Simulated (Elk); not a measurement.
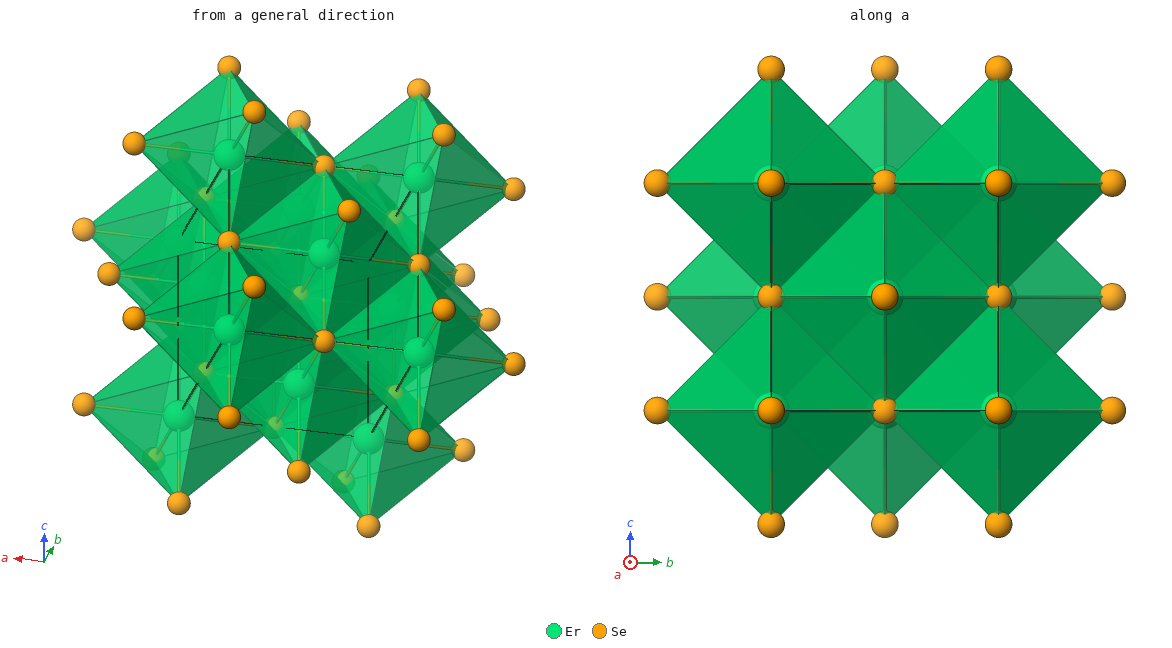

An orthographic polyhedral view of the structure, from a general direction and along the a axis. Atoms at the boundary of the conventional unit cell (the box) are drawn once for each face, edge or corner they touch. A few atoms beyond the faces are included.

The box has a = 5.67 Å, b = 5.67 Å, c = 5.67 Å, α = 90.00°, β = 90.00°, γ = 90.00°.

The composition is ErSe.

Which of the Bravais lattices applies?

Face-centred cubic.

Which of the 230 space groups is it?

Fm-3m (No. 225), with Er on 4a and Se on 4b.

Which textbook structure type do you recognise?

Rock salt (NaCl type).

What surrounds each Se atom?

Each Se has six Er in an octahedral arrangement at about 2.8 Å.

What does the coordination shell of Er look like?

Each Er has six Se in an octahedral arrangement at about 2.8 Å.

How are the polyhedra built and linked?

The polyhedra are ErSe6 octahedra; they share corners and edges.

The structure was taken from a structure listed in the Materials Project. Earlier steps of the study may have refined or changed the cell and positions. Elk was used for an electronic-structure calculation on it.

The Elk run behind this (2 atoms in its input) took 4.9 min of wall time on one thread (processor not recorded).
